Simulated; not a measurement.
Take the following structure.

```yaml
crystal:
  lattice:
    - [6.31020, 0.00000, 0.00000]
    - [-3.15510, 5.46479, 0.00000]
    - [0.00000, 0.00000, 8.03700]
  atoms:
    - { symbol: K, position: [0.33333, 0.66667, 0.17246] }
    - { symbol: I, position: [0.33333, 0.66667, 0.67141] }
    - { symbol: O, position: [0.70242, 0.84023, 0.89757] }
    - { symbol: O, position: [0.13781, 0.29758, 0.89757] }
    - { symbol: O, position: [0.15977, 0.86219, 0.89757] }
    - { symbol: K, position: [0.00000, 0.00000, 0.50579] }
    - { symbol: I, position: [0.00000, 0.00000, 0.00474] }
    - { symbol: O, position: [0.36908, 0.17356, 0.23090] }
    - { symbol: O, position: [0.80448, 0.63092, 0.23090] }
    - { symbol: O, position: [0.82644, 0.19552, 0.23090] }
    - { symbol: K, position: [0.66667, 0.33333, 0.83912] }
    - { symbol: I, position: [0.66667, 0.33333, 0.33808] }
    - { symbol: O, position: [0.03575, 0.50690, 0.56423] }
    - { symbol: O, position: [0.47114, 0.96425, 0.56423] }
    - { symbol: O, position: [0.49310, 0.52886, 0.56423] }
```

**Before looking at a picture, describe the arrangement of atoms.**

It has the composition KIO3. It is rhombohedral (trigonal R), space group R3 (No. 146). Atoms per cell: 15 (3 K, 3 I, 9 O). Numbers of contacts at bonding distance: K 9, I 3 and O 4.

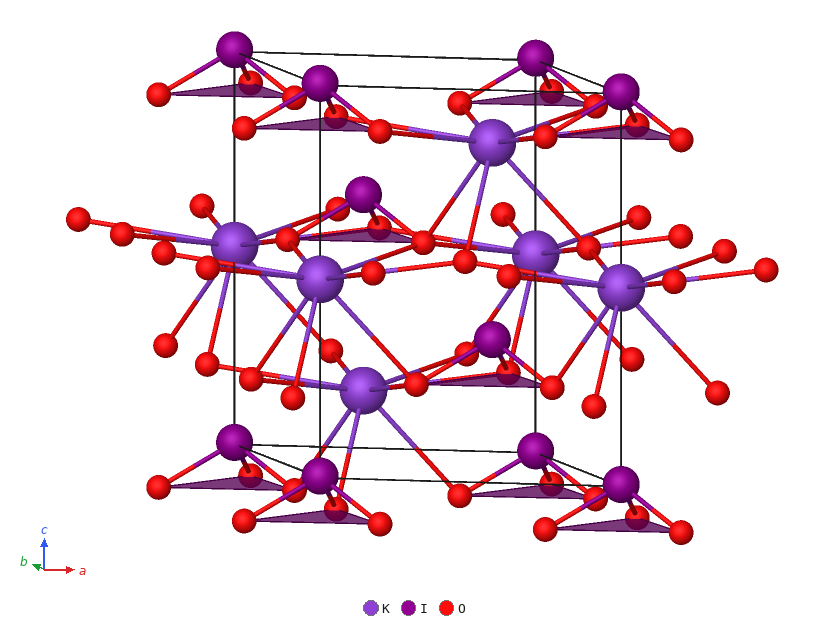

An orthographic polyhedral view of the structure, slightly off an axis. The parallelepiped is the conventional unit cell. A few atoms beyond the faces are included.

Its origin is a structure listed in the Materials Project. Earlier steps of the study may have refined or changed the cell and positions. It was run through an electronic-structure code as a DFT input.

Timing: the PBE single point behind this (5 atoms in its input) took 11 s (wall time) on one thread (processor not recorded). Launch command: `dft run input.yaml --threads 1 --pin off --max-ram 1228MiB --backend cpu --events-out ev --progress --plain --runs-dir out`. The program was a development build.
